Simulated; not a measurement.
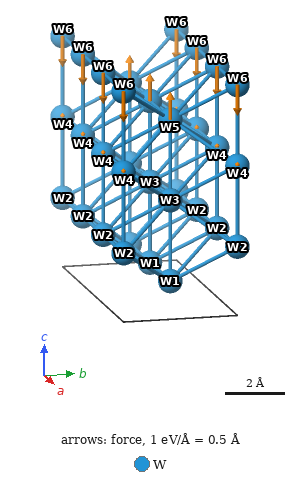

Starting geometry of a slab of composition W (cut from the Fm-3m phase) with the computed forces as orange arrows. A ball-and-stick model of the 3 × 1 repeat of the cell, outlined in the plane, without the vacuum, seen slightly off an axis.

Case: clean slab, lower half held. The slab is the (1 1 0) face of W. 3 atoms are held fixed.

Computed with DFT r2SCAN, scalar-relativistic, plane waves, PAW. (plane-wave cutoff 500 eV; k-point mesh 10 × 7 × 1; occupations gaussian; smearing width 0.1 eV; no spin polarisation; dipole correction; atoms relaxed in a fixed cell; force threshold 0.03 eV/Å; at most 70 steps)

Q: What follows when this structure is relaxed?

A: It isn't relaxed: the largest force vector, on W6, is 2.19 eV/Å. The final displacements follow the starting forces only in part (cosine between the two patterns 0.76). The energy falls by 0.475 eV per cell of the calculation in 3 accepted moves (4 points after the start). The largest force component goes from 2.2 to 0.011 eV/Å. 1 step only repeated the SCF at the same geometry. The largest move is that of W6, 0.36 Å along the normal (−c). The lattice vectors keep their values. Some distances before and after: W4–W6 2.841 → 2.531 Å, W5–W6 2.841 → 2.669 Å, W2–W4 2.841 → 2.786 Å, W4–W5 2.841 → 2.878 Å. The run took 3.1 min on 2 threads of Intel(R) Xeon(R) 6975P-C (Granite Rapids) (shared host), peak memory 1.2 GiB.
